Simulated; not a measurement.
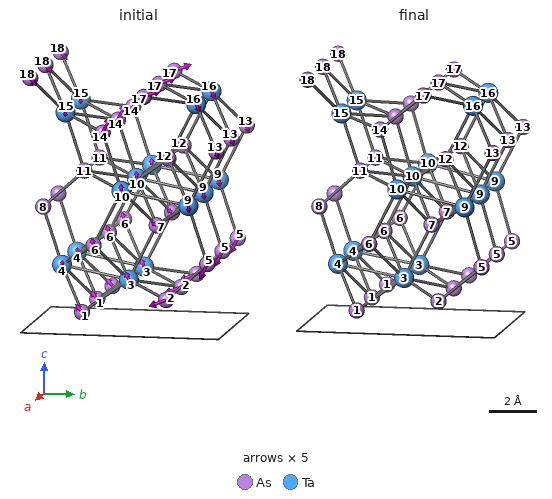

The structure of a slab of composition TaAs₂ (cut from the C2/m phase) before (left) and after (right) a relaxation, at one scale. The purple arrows give the displacements, 5 times their true length.

A ball-and-stick model of the 2 × 1 repeat of the cell, outlined in the plane, without the vacuum, seen slightly off an axis.

The slab is the (1 0 -1) face of TaAs2.

Theory: DFT PBEsol, scalar-relativistic, plane waves, PAW.

The input:
```yaml
crystal:
  lattice:
    - [3.3688149833, 0.0, 0.0]
    - [0.0, 8.6933019449, 0.0]
    - [0.0, 0.0, 25.1642335235]
  atoms:
    - { symbol: As, position: [0.0, 0.3102952317, 0.2980420601] }
    - { symbol: As, position: [0.0, 0.7355837501, 0.3239583275] }
    - { symbol: Ta, position: [0.5, 0.5089322331, 0.3453976149] }
    - { symbol: Ta, position: [0.5, 0.1703650977, 0.3673857161] }
    - { symbol: As, position: [0.0, 0.9437135807, 0.3888250036] }
    - { symbol: As, position: [0.0, 0.3690020992, 0.4147412709] }
    - { symbol: As, position: [0.5, 0.6499438971, 0.4416503946] }
    - { symbol: As, position: [0.5, 0.0752324155, 0.467566662] }
    - { symbol: Ta, position: [0.0, 0.8485808985, 0.4890059494] }
    - { symbol: Ta, position: [0.0, 0.5100137632, 0.5109940506] }
    - { symbol: As, position: [0.5, 0.2833622462, 0.532433338] }
    - { symbol: As, position: [0.5, 0.7086507646, 0.5583496054] }
    - { symbol: As, position: [0.0, 0.9895925625, 0.5852587291] }
    - { symbol: As, position: [0.0, 0.414881081, 0.6111749964] }
    - { symbol: Ta, position: [0.5, 0.188229564, 0.6326142839] }
    - { symbol: Ta, position: [0.5, 0.8496624286, 0.6546023851] }
    - { symbol: As, position: [0.0, 0.6230109116, 0.6760416725] }
    - { symbol: As, position: [0.0, 0.04829943, 0.7019579399] }
basis:
  ecutwfc: 420
kpoints:
  mp_grid: { grid: [10, 4, 1] }
hamiltonian:
  xc: pbesol
scf:
  occupations: { method: gaussian, width: 0.1 }
output:
  forces: true
  eigenvalues: true
  write_density: true
  write_potential: true
  elf: true
  volumetric_format: npy
relax:
  adjacent_minimum: "off"
  f_tol: 0.02
  max_steps: 60
efield:
  axis: 3
  dipole_correction: true
  ramp_width: 0.04
```

Command:
```bash
dft run input.yaml --threads 8 --pin off --max-ram 15360MiB --backend cpu --events-out ev --progress --plain --runs-dir out
```

Question: What changed between the two?

Answer: After 4 geometry steps the energy has fallen by 0.286 eV per cell of the calculation. Largest force component: 0.76 eV/Å at the start, 0.011 eV/Å at the end. The largest moves relative to the layer's centre, 0.17 Å, are those of As2 and As17. As17 goes at 68° to the normal (+c side). Largest moves by element: As 0.17 Å, Ta 0.08 Å. The cell stays as it was. Among the contacts that change: As2–Ta3 2.648 → 2.591 Å, As5–Ta9 2.653 → 2.705 Å, As12–Ta16 2.715 → 2.664 Å, As1–Ta4 2.713 → 2.666 Å. Among the angles between lasting bonds that change: As2–As5–Ta4 114.6° → 120.5°, Ta4–As5–Ta9 115.2° → 109.9°, Ta16–As17–Ta16 79.0° → 81.1°.

Timing: a run of the PBEsol relaxation behind this (18 atoms in its input) took 3.8 min of wall time on 8 threads of Arm Neoverse V1, with a peak memory of 4.7 GiB. The host was shared, and the program was a development build.
